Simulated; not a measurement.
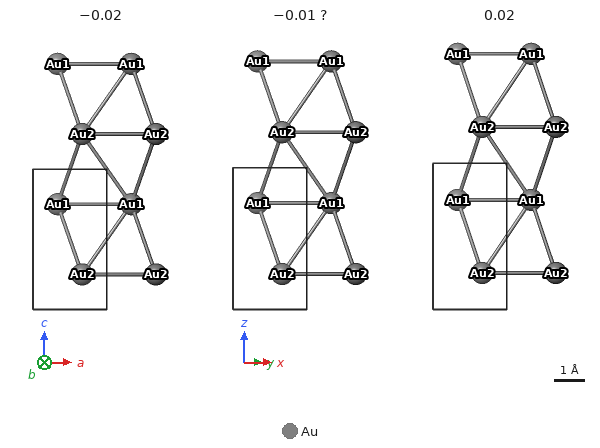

A scan of a crystal of Au (P6_3/mmc): the cell is strained along z alone, with the atoms kept at their fractional coordinates. x, y and z are the Cartesian axes of the input. The picture is a ball-and-stick view of the cell of the calculation, repeated 2 × 2 × 2 with one cell outlined, seen along the b axis.

Method: DFT r2SCAN, scalar-relativistic, plane waves, PAW. (plane-wave cutoff 500 eV; k-point mesh 24 × 24 × 12; occupations gaussian; smearing width 0.15 eV; no spin polarisation). Energies (free energies at the smearing named) are counted from the relaxed crystal.

| strain | ΔE (meV/atom) |
| --- | --- |
| −0.020 | 3.62 |
| −0.015 | 1.85 |
| −0.010 | ? |
| 0.000 | 0.00 |
| 0.005 | 0.41 |
| 0.015 | 2.57 |
| 0.020 | 4.26 |

Estimate the missing energy from the other rows, and compare with the calculation.

Answer. A straight line between the two neighbours gives 1.23 meV/atom. A cubic through the four nearest rows (−0.020, −0.015, 0.000, 0.005) gives, with Lagrange weights, (−0.3000)(3.62) + (1.0000)(1.85) + (0.5000)(0.00) + (−0.2000)(0.41) = 0.68 meV/atom. The calculation gives 0.68 meV/atom, so the cubic is right to the digits shown and the straight line 0.55 meV/atom too high, as the curve bends upwards here.

The whole profile:

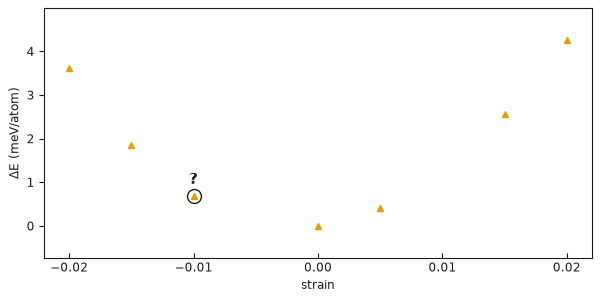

Cost: 7 of the runs behind this (r2SCAN single point; inputs of 2 atoms) took 29 to 38 s of wall time each (median 30 s), on one thread of Intel Xeon Platinum 8259CL (Skylake/Cascade Lake). Launch command: `dft run input.yaml --threads 1 --pin off --max-ram 2560MiB --backend cpu --events-out ev --progress --plain --runs-dir out`. The hosts were shared, and the program was a development build.
